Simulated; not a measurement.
## Geometry relaxation, with input and output: WSi6 (part 1 of 3)

The run: geometry relaxation of WSi6 (slab, 7 atoms in the cell). Method and program: DFT PBEsol, scalar-relativistic, plane waves, PAW, spin-polarised.

The structure derives from an entry of the Crystallography Open Database. The input holds or restrains some coordinates. It belongs to a series of runs on one base structure; here: W over the place (0/6, 1/6) of the surface cell, its height relaxed. Figures and captions count atoms from 1; the log counts them from 0 in places.

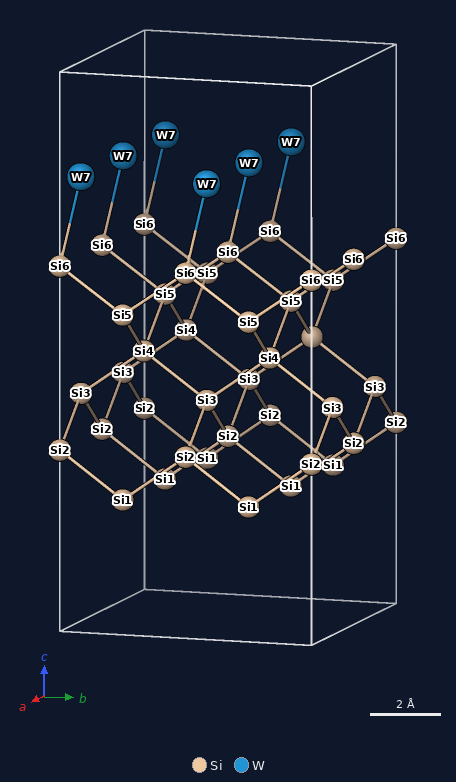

The starting structure (ball-and-stick view of the 2 × 2 repeat of the cell, with the vacuum cut short, seen slightly off an axis; atoms are numbered from 1 in the order of the input). An atom can appear more than once, as a periodic image.

## Results in brief

| quantity | value |
| --- | --- |
| outcome | converged under the restraints of the input |
| electrons treated | 38 |
| free energy | −13975.8530 eV |
| work function, top face | 3.84 eV |
| work function, bottom face | 5.49 eV |
| Fermi energy | −0.087 eV |
| gap on the k-point mesh | none (metallic) |
| net moment of the cell | 3.49 μB |
| integrated absolute moment | 3.76 μB |
| final volume | 380.65 Å³ |
| work function (upper face) | 3.84 eV |
| largest force (length of the vector) at the end, held atoms and coordinates included | 0.219 eV/Å |
| hardware | 1 thread of Intel Xeon @ 2.50GHz (Skylake/Cascade Lake), 189 GiB of memory available, shared host |
| wall time | 13 min |
| peak memory | 0.83 GiB |

Warnings of the run: the exchange-correlation potential is rough where the density is thin. Spin–orbit coupling is left out, which matters for W.

## Input
```yaml
crystal:
  lattice:
    - [3.8417168285, 0.0, 0.0]
    - [0.0, 3.8417168285, 0.0]
    - [0.0, 0.0, 25.7912600521]
  atoms:
    - { symbol: Si, position: [0.0, 0.5, 0.3295690084] }
    - { symbol: Si, position: [0.0, 0.0, 0.3822322752] }
    - { symbol: Si, position: [0.5, 0.0, 0.4348955421] }
    - { symbol: Si, position: [0.5, 0.5, 0.4872505114] }
    - { symbol: Si, position: [0.0, 0.5, 0.5400001596] }
    - { symbol: Si, position: [0.0, 0.0, 0.5916358883] }
    - { symbol: W, position: [0.0, 0.1666666667, 0.6947716015], spin: 4.0 }
basis:
  ecutwfc: 420
kpoints:
  mp_grid: { grid: [8, 8, 1] }
hamiltonian:
  xc: pbesol
scf:
  occupations: { method: gaussian, width: 0.05 }
output:
  forces: true
  eigenvalues: true
  populations: true
  write_density: true
  write_potential: true
  elf: true
  volumetric_format: npy
magnetization:
  spin_polarized: true
relax:
  adjacent_minimum: "off"
  f_tol: 0.02
  max_steps: 25
  constraints: [{ sites: [0, 1, 2, 3, 4, 5] }, { site: 6, fix: xy }]
efield:
  axis: 3
  dipole_correction: true
  ramp_width: 0.04
```

Launched with:
```bash
dft run input.yaml --threads 1 --pin off --max-ram 2560MiB --backend cpu --events-out ev --progress --plain --runs-dir out
```

## Output
```
Engine: dft, x86_64-unknown-linux-gnu
Pseudopotentials: kind: paw
Pseudopotential: Si, paw, valence charge 4, recommended cutoff 420 eV (normal), Si.paw
Pseudopotential: W, paw, valence charge 14, recommended cutoff 420 eV (normal), W.paw
Functional definition: PBEsol
  exchange = pbesol_x
  correlation = pbesol_c
Crystal: 7 atoms, lattice volume = 380.648 Å³
Basis set: ecut = 420 eV, 7511 PW (Γ), exchange–correlation on 54×54×360 points (8 copies of the dense FFT grid, shifted against one another)
Bands: 28, of which v1, the nominal top of the filled ones, is band 19 counted from 1 (18 counted from 0)
Symmetry: 2 space group operations
k-points: 25 of 64 (time reversal used)
Non-local potential: Si, projectors of the file, l = 0: 2, l = 1: 2, l = 2: 2
Non-local potential: W, projectors of the file, l = 0: 3, l = 1: 2, l = 2: 2, l = 3: 1
PAW form: soft (Blöchl's): semilocal exchange-correlation on the pseudo side does not see the compensation charge
PAW frozen core: Si, regenerated for the run's functional, and the local potential with it (the file was generated under x = pbe(κ = 0.804, μ = 0.2195149727645171), c = pbe(β = 0.06672455060314922))
PAW frozen core: W, regenerated for the run's functional, and the local potential with it (the file was generated under x = pbe(κ = 0.804, μ = 0.2195149727645171), c = pbe(β = 0.06672455060314922))
PAW one-centre angular grid: Si, 110 points (default); XC on 64 Gauss nodes
PAW one-centre angular grid: W, 590 points (default); XC on 64 Gauss nodes
Initial density: superposition of atomic densities (neutral atoms: chi_scale 0, normalization atom)
Starting moments: Σ|m| = 4 μB on 1 of 7 sites
Initial wavefunctions: pseudopotential atomic-orbital guess
Functional: x = pbesol(κ = 0.804, μ = 0.12345679012345678), c = pbesol(β = 0.046)
SCF iter   1: F=—  HF=-13976.634950 eV  |F-HF|=—  |Δ(HF+E_count)|=         —  Δρ=1.59e-2 (↑1.59e-2 ↓1.36e-2)  dr2=2.22e1  dr2_m=9.89e-2  M=3.672 μB ∫|m|=4.040 μB  β_m=1.00  ethr=3.10e-3  p=-0.000 e·Å  D=-6.03e-7 V/Å  ΔV_dip=0.00 eV  dr2_dipole=1.08e1  V_vac-E_F(+/−)=5.89/5.89 eV  ⟨swp⟩=9.4  Hψ=8897  notcnv=0
Mixer restart at iter 1: flushing history
efield: sawtooth ramp at fractional position 0.9922 (placed from the atoms, in the widest stretch of the axis that holds none; the zero of the levels goes with the place), width 0.0400; the density the first Hamiltonian is built on has a dipole p = -0.000 e·Å; the dipole correction subtracts the counter field D = -6.03e-7 V/Å, which shifts the + side's vacuum level by +0.00 eV against the − side's; the planar-averaged density in the ramp window peaks in size at 9.1e-7 e/Å³
preconditioner: auto → LDOS  [metal: Δε(μ)=0.011 eV  Ē_g=6.499 eV  σ=0.050 eV  W_gap=0.13  n_scr=42 (ndim 8)  ℏωp=10.4 eV  f_vac=0.469  D(μ)=4.64/eV (n_scr^D=12)]
spin=Collinear: LDOS preconditioning applied to the charge; magnetization (m = ρ↑ − ρ↓) channel mixes plain (no charge-response kernel on spin).
SCF iter   2: F=—  HF=-13975.878463 eV  |F-HF|=—  |Δ(HF+E_count)|=   7.56e-1  Δρ=9.70e-3 (↑9.56e-3 ↓9.70e-3)  dr2=1.19e1  dr2_m=2.87e-3  M=3.724 μB ∫|m|=4.140 μB  β_m=0.54  ethr=3.10e-3  p=0.042 e·Å  D=2.01e-2 V/Å  ΔV_dip=-0.52 eV  dr2_dipole=6.01e0  V_vac-E_F(+/−)=5.29/5.81 eV  ⟨swp⟩=2.2  Hψ=2117  notcnv=0  defer=110
density mixer auto → msr1: a metal under ldos (density of states about μ 1.00 of a free-electron gas's, 42 screened modes)
SCF iter   3: F=—  HF=-13975.157645 eV  |F-HF|=—  |Δ(HF+E_count)|=   7.21e-1  Δρ=6.17e-3 (↑6.17e-3 ↓4.93e-3)  dr2=1.06e0  dr2_m=9.41e-2  M=3.815 μB ∫|m|=4.287 μB  β_m=0.68  ethr=3.10e-3  p=0.165 e·Å  D=7.83e-2 V/Å  ΔV_dip=-2.02 eV  dr2_dipole=7.12e-1  V_vac-E_F(+/−)=3.65/5.67 eV  ⟨swp⟩=3.7  Hψ=2861  notcnv=0  defer=145
SCF iter   4: F=—  HF=-13975.238742 eV  |F-HF|=—  |Δ(HF+E_count)|=   8.11e-2  Δρ=2.22e-3 (↑2.22e-3 ↓1.89e-3)  dr2=3.04e-2  dr2_m=1.37e-2  M=3.846 μB ∫|m|=4.286 μB  β_m=0.81  ethr=2.78e-3  p=0.133 e·Å  D=6.31e-2 V/Å  ΔV_dip=-1.63 eV  dr2_dipole=1.36e-2  V_vac-E_F(+/−)=3.99/5.62 eV  ⟨swp⟩=2.2  Hψ=2049  notcnv=0  defer=133
SCF iter   5: F=—  HF=-13975.265340 eV  |F-HF|=—  |Δ(HF+E_count)|=         —  Δρ=8.35e-4 (↑8.35e-4 ↓6.46e-4)  dr2=3.76e-3  dr2_m=1.62e-3  M=3.885 μB ∫|m|=4.331 μB  β_m=0.81  ethr=7.99e-5  p=0.130 e·Å  D=6.19e-2 V/Å  ΔV_dip=-1.60 eV  dr2_dipole=4.91e-4  V_vac-E_F(+/−)=3.96/5.55 eV  ⟨swp⟩=2.7  Hψ=2508  notcnv=0  defer=144
SCF iter   6: F=—  HF=-13975.267668 eV  |F-HF|=—  |Δ(HF+E_count)|=   2.33e-3  Δρ=2.13e-4 (↑2.13e-4 ↓2.07e-4)  dr2=4.04e-3  dr2_m=8.09e-5  M=3.887 μB ∫|m|=4.333 μB  β_m=0.81  ethr=9.90e-6  p=0.130 e·Å  D=6.20e-2 V/Å  ΔV_dip=-1.60 eV  dr2_dipole=6.63e-4  V_vac-E_F(+/−)=3.93/5.53 eV  ⟨swp⟩=2.1  Hψ=2307  notcnv=0  defer=144
SCF iter   7: F=—  HF=-13975.267810 eV  |F-HF|=—  |Δ(HF+E_count)|=   1.42e-4  Δρ=1.09e-4 (↑9.88e-5 ↓1.09e-4)  dr2=7.87e-4  dr2_m=2.22e-5  M=3.890 μB ∫|m|=4.337 μB  β_m=0.86  ethr=9.90e-6  p=0.130 e·Å  D=6.16e-2 V/Å  ΔV_dip=-1.59 eV  dr2_dipole=2.16e-4  V_vac-E_F(+/−)=3.92/5.51 eV  ⟨swp⟩=1.0  Hψ=1400  notcnv=0  defer=144
SCF iter   8: F=—  HF=-13975.267893 eV  |F-HF|=—  |Δ(HF+E_count)|=   8.37e-5  Δρ=4.15e-5 (↑4.13e-5 ↓4.15e-5)  dr2=2.16e-4  dr2_m=2.01e-6  M=3.891 μB ∫|m|=4.338 μB  β_m=0.79  ethr=2.07e-6  p=0.130 e·Å  D=6.17e-2 V/Å  ΔV_dip=-1.59 eV  dr2_dipole=5.39e-5  V_vac-E_F(+/−)=3.90/5.49 eV  ⟨swp⟩=2.0  Hψ=1714  notcnv=0  defer=144
SCF iter   9: F=—  HF=-13975.267898 eV  |F-HF|=—  |Δ(HF+E_count)|=   4.53e-6  Δρ=1.58e-5 (↑1.58e-5 ↓1.55e-5)  dr2=5.33e-5  dr2_m=1.74e-7  M=3.891 μB ∫|m|=4.338 μB  β_m=0.74  ethr=5.67e-7  p=0.129 e·Å  D=6.14e-2 V/Å  ΔV_dip=-1.58 eV  dr2_dipole=2.61e-5  V_vac-E_F(+/−)=3.90/5.49 eV  ⟨swp⟩=1.9  Hψ=1723  notcnv=0  defer=144
SCF iter  10: F=—  HF=-13975.267897 eV  |F-HF|=—  |Δ(HF+E_count)|=   4.41e-7  Δρ=6.42e-6 (↑4.91e-6 ↓6.42e-6)  dr2=4.76e-6  dr2_m=5.55e-8  M=3.891 μB ∫|m|=4.338 μB  β_m=0.74  ethr=1.40e-7  p=0.129 e·Å  D=6.14e-2 V/Å  ΔV_dip=-1.58 eV  dr2_dipole=2.37e-6  V_vac-E_F(+/−)=3.90/5.49 eV  ⟨swp⟩=1.1  Hψ=1420  notcnv=0  defer=144
SCF iter  11: F=-13975.267897 eV  HF=-13975.267897 eV  |F-HF|=1.48e-7  |Δ(HF+E_count)|=   5.72e-8  Δρ=2.37e-6 (↑2.37e-6 ↓2.19e-6)  dr2=1.79e-7  dr2_m=1.21e-8  M=3.891 μB ∫|m|=4.337 μB  ethr=1.25e-8  p=0.129 e·Å  D=6.14e-2 V/Å  ΔV_dip=-1.58 eV  dr2_dipole=6.15e-8  V_vac-E_F(+/−)=3.90/5.48 eV  ⟨swp⟩=20.1  Hψ=13751  notcnv=0
SCF 1 converged in 11 iterations: F = -13975.267897 eV  dr2 = 1.79e-7
  greatest PAW one-centre occupation: 1.000 electrons in one spin orbital (limit 2), on the W atom at site 6 (counted from 0), in its partial waves of l = 0
relax step   1: F+E_penalty+E_count = -13975.26789731 eV  Δ(F+E_penalty+E_count) = +0.000e0 eV  max|allowed force component| = 2.088e0 eV/Å  Δτ_max = 0.0000 Å  (11 SCF iters, dr2 threshold 1.00e-5 eV, accepted)
Initial density: handed on by an earlier stage of this run
Starting moments: Σ|m| = 4 μB on 1 of 7 sites; this step starts from the density that it was given
Initial wavefunctions: those handed on with the density
iter 1 solved again at ethr=5.72e-4 eV; its pass at ethr=3.10e-3 eV (dr2=2.17e-1 eV) is discarded
SCF iter   1: F=—  HF=-13975.424615 eV  |F-HF|=—  |Δ(HF+E_count)|=         —  Δρ=1.04e-2 (↑1.04e-2 ↓9.86e-3)  dr2=1.54e-1  dr2_m=3.40e-1  M=3.746 μB ∫|m|=4.091 μB  β_m=1.00  ethr=5.72e-4  p=0.129 e·Å  D=6.14e-2 V/Å  ΔV_dip=-1.58 eV  dr2_dipole=3.49e-2  V_vac-E_F(+/−)=3.88/5.46 eV  ⟨swp⟩=1.1  Hψ=6019  notcnv=0  defer=125
efield: sawtooth ramp at fractional position 0.9922 (handed on by an earlier solve), width 0.0400; the density the first Hamiltonian is built on has a dipole p = 0.129 e·Å; the dipole correction subtracts the counter field D = 6.14e-2 V/Å, which shifts the + side's vacuum level by -1.58 eV against the − side's; the planar-averaged density in the ramp window peaks in size at 1.1e-6 e/Å³
eigensolver tolerance schedule: the retry pair's looser diagonalisation over-reported the residual by 0.41 of it (diagonalisation noise at 0.10 of the residual, at the tolerance the schedule requests for it); recorded, not acted on — ethr = c·dr2/N_el stays at c = 1.0e-1
preconditioner: auto → LDOS  [metal: Δε(μ)=0.037 eV  Ē_g=6.115 eV  σ=0.050 eV  W_gap=0.40  n_scr=42 (ndim 8)  ℏωp=10.4 eV  f_vac=0.485  D(μ)=3.26/eV (n_scr^D=10)]
spin=Collinear: LDOS preconditioning applied to the charge; magnetization (m = ρ↑ − ρ↓) channel mixes plain (no charge-response kernel on spin).
SCF iter   2: F=—  HF=-13975.642077 eV  |F-HF|=—  |Δ(HF+E_count)|=   2.17e-1  Δρ=1.79e-3 (↑1.79e-3 ↓1.39e-3)  dr2=4.10e-2  dr2_m=2.07e-3  M=3.712 μB ∫|m|=4.061 μB  β_m=0.32  ethr=4.06e-4  p=0.138 e·Å  D=6.54e-2 V/Å  ΔV_dip=-1.69 eV  dr2_dipole=1.28e-2  V_vac-E_F(+/−)=3.78/5.47 eV  ⟨swp⟩=3.4  Hψ=2852  notcnv=0  defer=138
density mixer auto → msr1: a metal under ldos (density of states about μ 1.09 of a free-electron gas's, 42 screened modes)
SCF iter   3: F=—  HF=-13975.642051 eV  |F-HF|=—  |Δ(HF+E_count)|=   2.66e-5  Δρ=1.09e-3 (↑8.79e-4 ↓1.09e-3)  dr2=1.10e-2  dr2_m=1.14e-3  M=3.713 μB ∫|m|=4.073 μB  β_m=0.51  ethr=1.08e-4  p=0.140 e·Å  D=6.65e-2 V/Å  ΔV_dip=-1.71 eV  dr2_dipole=3.73e-3  V_vac-E_F(+/−)=3.76/5.48 eV  ⟨swp⟩=2.2  Hψ=1808  notcnv=0  defer=140
SCF iter   4: F=—  HF=-13975.644757 eV  |F-HF|=—  |Δ(HF+E_count)|=   2.71e-3  Δρ=2.71e-4 (↑2.51e-4 ↓2.71e-4)  dr2=1.77e-3  dr2_m=1.05e-4  M=3.724 μB ∫|m|=4.099 μB  β_m=0.63  ethr=2.90e-5  p=0.138 e·Å  D=6.54e-2 V/Å  ΔV_dip=-1.69 eV  dr2_dipole=6.99e-4  V_vac-E_F(+/−)=3.79/5.48 eV  ⟨swp⟩=2.2  Hψ=1964  notcnv=0  defer=140
SCF iter   5: F=—  HF=-13975.645428 eV  |F-HF|=—  |Δ(HF+E_count)|=   6.72e-4  Δρ=8.65e-5 (↑8.65e-5 ↓6.96e-5)  dr2=3.95e-5  dr2_m=1.66e-5  M=3.727 μB ∫|m|=4.109 μB  β_m=0.71  ethr=4.66e-6  p=0.136 e·Å  D=6.45e-2 V/Å  ΔV_dip=-1.66 eV  dr2_dipole=1.11e-5  V_vac-E_F(+/−)=3.82/5.49 eV  ⟨swp⟩=2.1  Hψ=1653  notcnv=0  defer=140
SCF iter   6: F=—  HF=-13975.645445 eV  |F-HF|=—  |Δ(HF+E_count)|=   1.68e-5  Δρ=4.59e-5 (↑4.59e-5 ↓2.98e-5)  dr2=2.25e-4  dr2_m=1.04e-6  M=3.725 μB ∫|m|=4.109 μB  β_m=0.73  ethr=1.04e-7  p=0.135 e·Å  D=6.44e-2 V/Å  ΔV_dip=-1.66 eV  dr2_dipole=1.11e-4  V_vac-E_F(+/−)=3.83/5.49 eV  ⟨swp⟩=2.2  Hψ=2312  notcnv=0  defer=140
SCF iter   7: F=-13975.645425 eV  HF=-13975.645443 eV  |F-HF|=1.81e-5  |Δ(HF+E_count)|=   1.93e-6  Δρ=1.30e-5 (↑1.30e-5 ↓8.13e-6)  dr2=1.21e-5  dr2_m=1.91e-7  M=3.726 μB ∫|m|=4.112 μB  ethr=1.04e-7  p=0.135 e·Å  D=6.43e-2 V/Å  ΔV_dip=-1.66 eV  dr2_dipole=7.07e-6  V_vac-E_F(+/−)=3.83/5.49 eV  ⟨swp⟩=19.1  Hψ=13922  notcnv=0
SCF 2 converged in 7 iterations: F = -13975.645425 eV  dr2 = 1.21e-5
relax step   2: F+E_penalty+E_count = -13975.64542525 eV  Δ(F+E_penalty+E_count) = -3.775e-1 eV  max|allowed force component| = 1.622e0 eV/Å  Δτ_max = 0.1979 Å  (7 SCF iters, dr2 threshold 1.00e-4 eV, accepted)
iter 1 solved again at ethr=6.68e-4 eV; its pass at ethr=3.10e-3 eV (dr2=2.54e-1 eV) is discarded
```
